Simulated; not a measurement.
The cell of ZnCl$_{2}$ (I-42d, No. 122). Origin of the cell: the geometry relaxed at fixed volume with DFT r2SCAN, scalar-relativistic, plane waves, PAW.

```cif
data_structure
_symmetry_space_group_name_H-M 'I-42d'
_symmetry_Int_Tables_number 122
_cell_length_a 5.3143
_cell_length_b 5.3143
_cell_length_c 10.2856
_cell_angle_alpha 90.000
_cell_angle_beta 90.000
_cell_angle_gamma 90.000
_cell_volume 290.49
loop_
_atom_site_label
_atom_site_type_symbol
_atom_site_symmetry_multiplicity
_atom_site_Wyckoff_symbol
_atom_site_fract_x
_atom_site_fract_y
_atom_site_fract_z
_atom_site_occupancy
Zn1 Zn 4 a 0.00000 0.00000 0.00000 1
Cl1 Cl 8 d 0.24811 0.25000 0.12500 1
```

> Take as void every point where the procrystal density (the sum of the densities of spherically averaged neutral Hartree-Fock atoms) is below 0.007 e/bohr³. What do the voids look like?

The voids take about 31 % of the cell (91 Å³ of 290.5 Å³) and are bounded by about 210 Å² of surface per cell. Where they connect, they form a three-dimensional network.

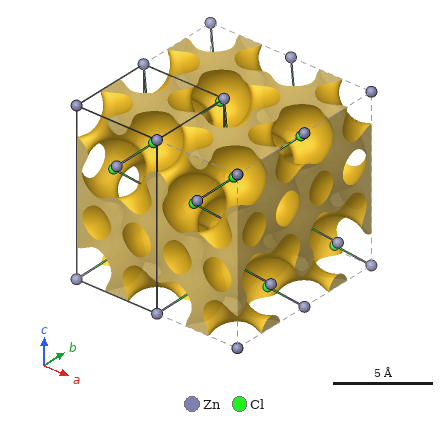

The voids drawn in 2×2×1 cells, view from a free direction. Pale faces close the region where the drawn box cuts it.

Time and hardware: the r2SCAN fixed-volume relaxation behind this (6 atoms in its input) took 3.2 min (wall time) on one thread (processor not recorded). The program was a development build.
